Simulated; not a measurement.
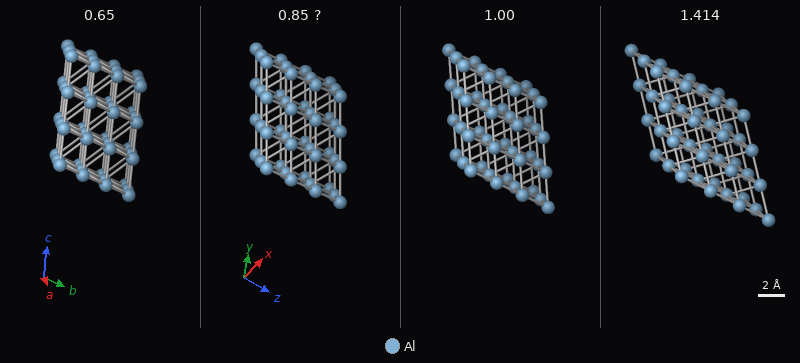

A crystal of Al (Im-3m): the ratio of the cell's length along z to its lengths across, counted as 1 for the reference, is changed at fixed volume (a tetragonal or Bain path), with the atoms kept at their fractional coordinates. x, y and z are the Cartesian axes of the input. Style: ball-and-stick. Shown: the cell of the calculation, repeated 2 × 3 × 3 with one cell outlined, slightly off an axis.

Theory: DFT LDA, scalar-relativistic, plane waves, PAW. Settings: plane-wave cutoff 420 eV; k-point mesh 24 × 24 × 24; occupations gaussian; smearing width 0.15 eV; no spin polarisation. Energies (free energies at the smearing named) are counted from the cell as listed in its source, which wasn't relaxed.

```csv
axial ratio over its reference value,energy change (meV/atom)
0.650,171.3
0.707,33.9
0.780,−19.2
0.850,?
0.920,−7.0
1.000,0.0
1.100,−13.4
1.200,−52.6
1.300,−86.4
1.414,−96.7
```

Q: Estimate the missing energy from the other rows, and compare with the calculation.

A: A straight line between the two neighbours gives −13.1 meV/atom. A cubic through the four nearest rows (0.707, 0.780, 0.920, 1.000) gives, with Lagrange weights, (−0.1613)(33.9) + (0.6678)(−19.2) + (0.6294)(−7.0) + (−0.1359)(0.0) = −22.7 meV/atom. The calculation gives −19.8 meV/atom, so the cubic is 2.9 meV/atom too low and the straight line 6.7 meV/atom too high, as the curve bends upwards here.

The whole profile:

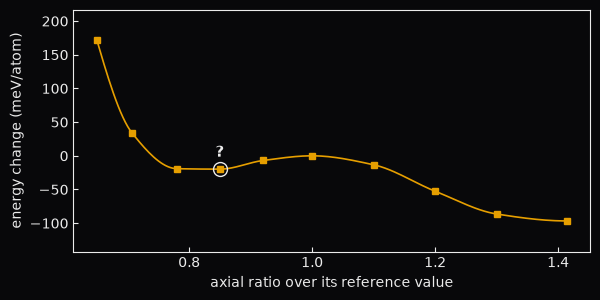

Cost: 10 of the runs behind this (LDA single point) took 3.9 to 16 s of wall time each (median 9.9 s), on one thread (processor not recorded). The program was a development build.
